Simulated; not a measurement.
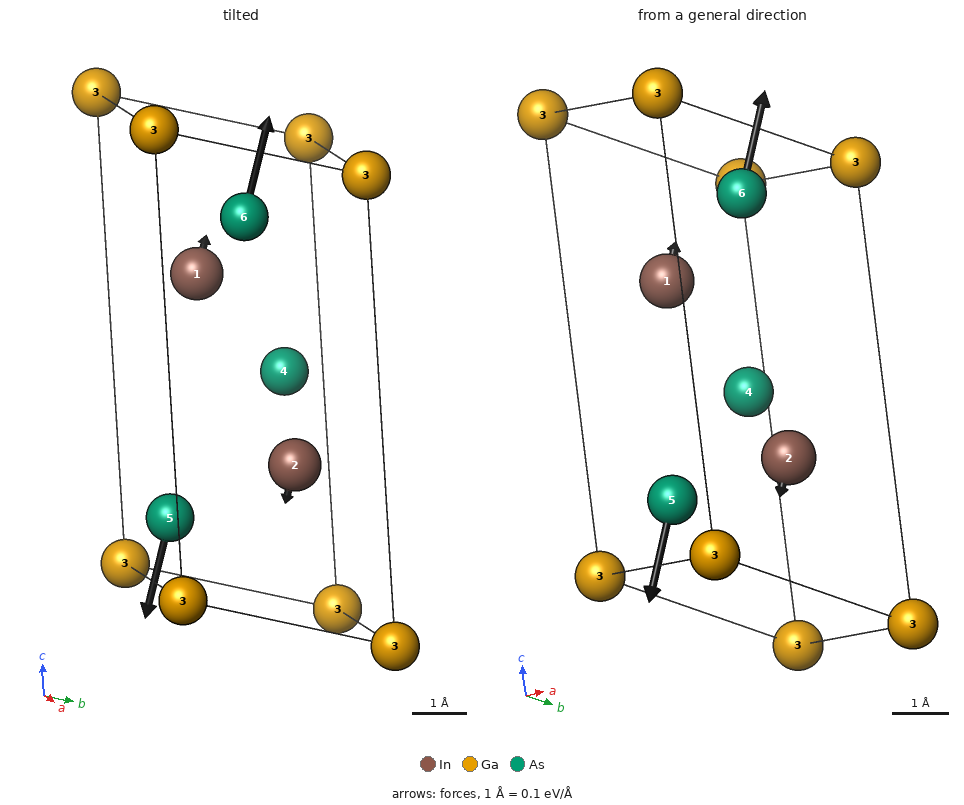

Spheres-only drawing of the structure, looking slightly off an axis and from a general direction. The wireframe shows the cell (the run's own, in a reduced setting). The arrows are the computed forces on the atoms.

System: In2GaAs3. The calculation used an electronic-structure code, DFT PBEsol, scalar-relativistic, plane waves, PAW, with a kinetic-energy cutoff of 420 eV, k-points about 0.13 Å⁻¹ apart, Gaussian smearing of 0.15 eV, no spin polarisation.

Would an optimiser stop at this geometry?

Answer. No. The atoms still feel forces of up to about 0.15 eV/Å, above a usual threshold of 0.01 to 0.03 eV/Å.

Which atom is furthest from force balance?

Answer. As5 and As6, about 0.15 eV/Å.

The cell started as a structure listed in the Materials Project. The cell was then strained or its atoms displaced on purpose. It went into a calculation with the program.

Cost: the PBEsol single point behind this (6 atoms in its input) needed 38 s on 2 threads of AMD EPYC 9R45 (Zen 5), with a peak memory of 1.8 GiB. The host was shared with other jobs. The program was a development build.
